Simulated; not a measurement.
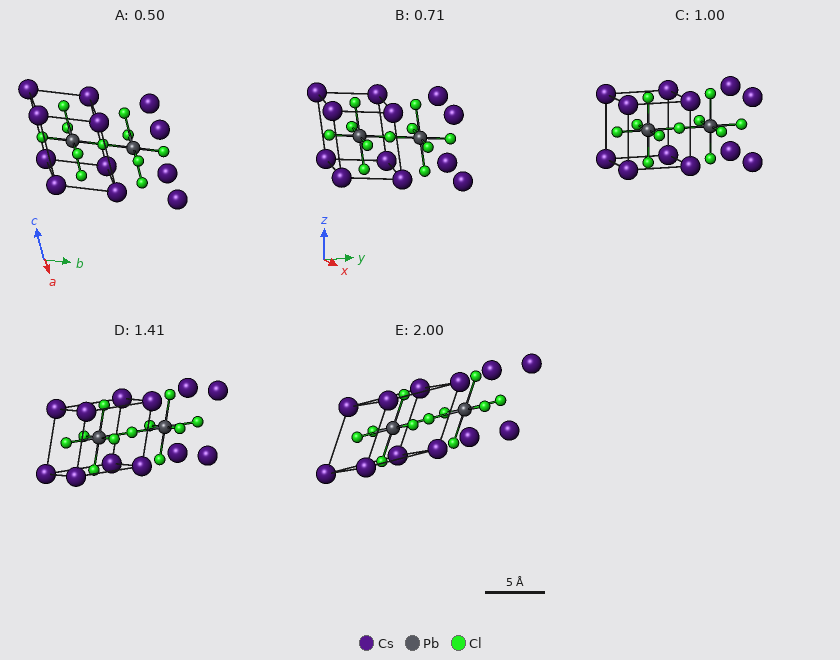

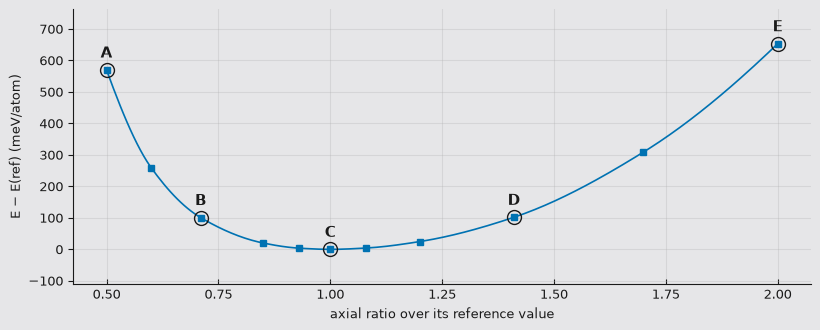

Energy scan for solid CsPbCl3 (Pm-3m), in which the ratio of the cell's length along [111] to its lengths across, counted as 1 for the reference, is changed at fixed volume (a trigonal path), with the atoms kept at their fractional coordinates. x, y and z are the Cartesian axes of the input. The lettered frames are marked on the plot. Style: ball-and-stick. Shown: the cell of the calculation, repeated 1 × 2 × 1 with one cell outlined, slightly off an axis.

Computed with DFT PBE, scalar-relativistic, plane waves, PAW. Set-up: plane-wave cutoff 420 eV; k-point mesh 6 × 6 × 6; occupations gaussian; smearing width 0.05 eV; no spin polarisation. Energies (free energies at the smearing named) are counted from the cell as listed in its source, which wasn't relaxed.

> Read off the main features of the energy profile.

Of the computed points the lowest is at the relative ratio 1.00, 0 meV/atom. The end points stand at 570 meV/atom (0.50) and 653 meV/atom (2.00). The unrelaxed reference is under a pressure of 1.8 GPa. The distortion takes the space group from Pm-3m to R-3m. At the relative ratio 2.00 the cell of the drawing goes a 5.605 → 6.291 Å, b 5.605 → 6.291 Å, c 5.605 → 6.291 Å, α 90.0° → 60.0°, β 90.0° → 60.0°, γ 90.0° → 60.0°.

Run times: 11 of the runs behind this (PBE single point; inputs of 5 atoms) took 9.3 to 14 s of wall time each (median 11 s), on one thread of Arm Neoverse V1. Launch command: `dft run input.yaml --threads 1 --pin off --max-ram 2560MiB --backend cpu --events-out ev --progress --plain --runs-dir out`. The hosts were shared, and the program was a development build.
